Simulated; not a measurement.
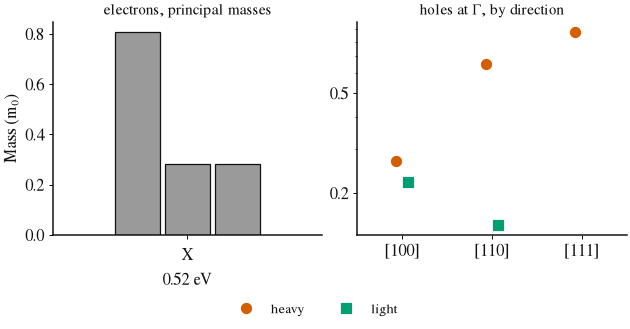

Effective masses at the band extrema of Li₃Sb, space group Fm-3m (No. 225), 4 atoms in the primitive cell, in a cell relaxed beforehand (cubic a = 6.489 Å), in units of the free-electron mass, from finite differences of the levels. Left, the three principal masses of each conduction valley, with its energy above the valence top; right, the masses of the bands that meet at the valence top. The light hole along [111] is left out. Each mass comes from the mean inverse mass of a pair of spin states, which spin-orbit coupling splits away from the extremum where the crystal has no centre of inversion.

Method: PBEsol, built-in PAW set, spin-orbit coupling, no magnetisation, 6×6×6 k mesh, 420 eV cutoff, fixed occupations.

Hole masses: heavy 0.267 and light 0.222 along [100], heavy 0.877 along [111].

Estimate the light-hole mass along [111] from the Luttinger form.

Answer. Along [100] the inverse masses are γ1 ∓ 2γ2, so γ1 = 4.13 and γ2 = 0.19. Along [111] they are γ1 ∓ 2γ3 and add up to 2γ1, which gives a light mass of 0.141. The run gives 0.141, and γ3 = 1.49.

What are the masses of the lowest valley?

Answer. It lies at X, 0.52 eV above the valence top, with one mass of 0.807 and two of 0.282. Its 3 equivalent valleys give a density-of-states mass N^(2/3) (m1 m2 m3)^(1/3) = 0.834, and averaged over them a conductivity mass 3/(1/m1 + 1/m2 + 1/m3) = 0.361.

Not shown: a further valence band at Γ, 0.649 eV under the top.

The PAW data sets were made with another functional. LDA, GGA and most meta-GGA functionals understate gaps. An understated gap makes light masses too light.

Cost: the run behind this (4 atoms in its input) took 17 s (wall time) on 2 threads of Arm Neoverse V1, with a peak memory of 0.39 GiB. Launch command: `dft run input.yaml --threads 2 --pin off --max-ram 6144MiB --backend cpu --events-out ev --progress --plain --runs-dir out`. The host was shared, so the time is rough. The program was a development build.
